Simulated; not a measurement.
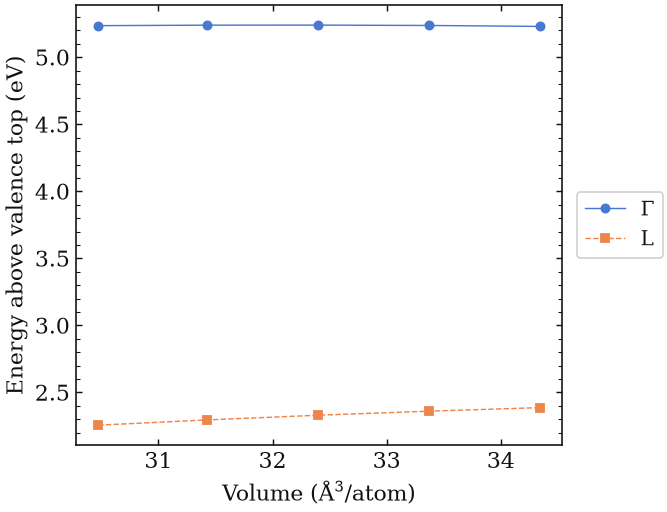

Lowest conduction level at Γ, counted from the valence-band top at L, and the lowest one over the whole k mesh, at L.

System: rocksalt CsH, space group Fm-3m (No. 225), 2 atoms in the primitive cell. The cell is scaled uniformly. Level of theory: PBE, built-in PAW set, no spin polarisation, no spin-orbit coupling, 8×8×8 k mesh, 420 eV cutoff, Fermi-Dirac smearing of 0.02 eV.

### How does each level move from 30.47 Å³/atom to 34.34 Å³/atom?

Γ stays within 0.01 eV and L rises by 0.13 eV.

### What are the deformation potentials dE/d ln V?

Straight lines against ln V have slopes of 0.0 eV at Γ and +1.1 eV at L.

The values:
```csv
volume,Γ (eV),L (eV),pressure (GPa)
30.47 Å³/atom,5.24,2.26,1.0
31.43 Å³/atom,5.24,2.30,0.6
32.40 Å³/atom,5.24,2.33,0.3
33.37 Å³/atom,5.24,2.36,0.0
34.34 Å³/atom,5.23,2.39,−0.3
```

Spin-orbit coupling is left out, which matters for Cs. LDA, GGA and most meta-GGA functionals understate gaps.

Timing: 5 timed runs behind this (inputs of 2 atoms) needed 4.3 to 16 s of wall time each (median 4.3 s), on one thread (processor not recorded). The program was a development build.
